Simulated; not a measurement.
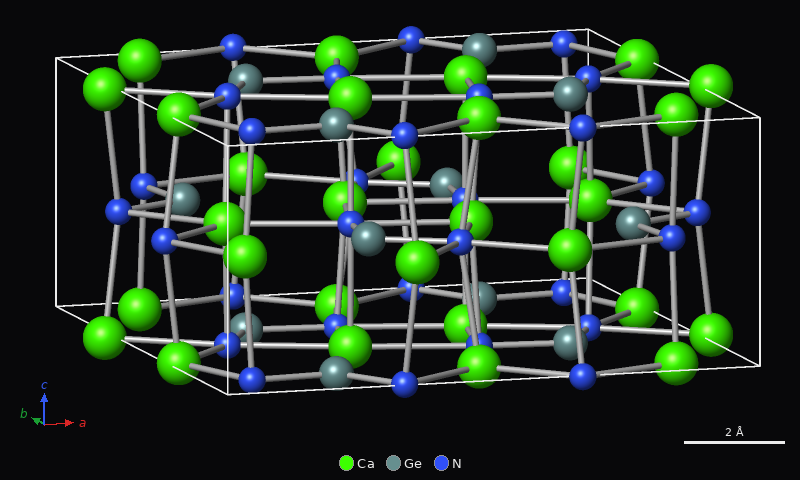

The crystal in a ball-and-stick representation, seen slightly off an axis. The wireframe shows the conventional unit cell.

The composition is Ca$_{2}$GeN$_{2}$.

Question: What is Ca bonded to?

Answer: Five N at about 2.4 to 2.6 Å.

Question: Which atoms are bonded to Ge?

Answer: Two N in a bent arrangement at about 1.9 Å.

Question: In how many dimensions do the bonds extend?

Answer: With all bonds counted the structure is a three-dimensional framework. Leaving out the bonds to Ca, what remains is separate GeN2 groups.

Origin of the cell: a measured structure from the Crystallography Open Database. Earlier steps of the study may have refined or changed the cell and positions. It was run through an electronic-structure code as a DFT input.

The run behind this (40 atoms in its input) took 81 s of wall time on 4 threads of Arm Neoverse V1. The host was shared with other jobs. The program was a development build.
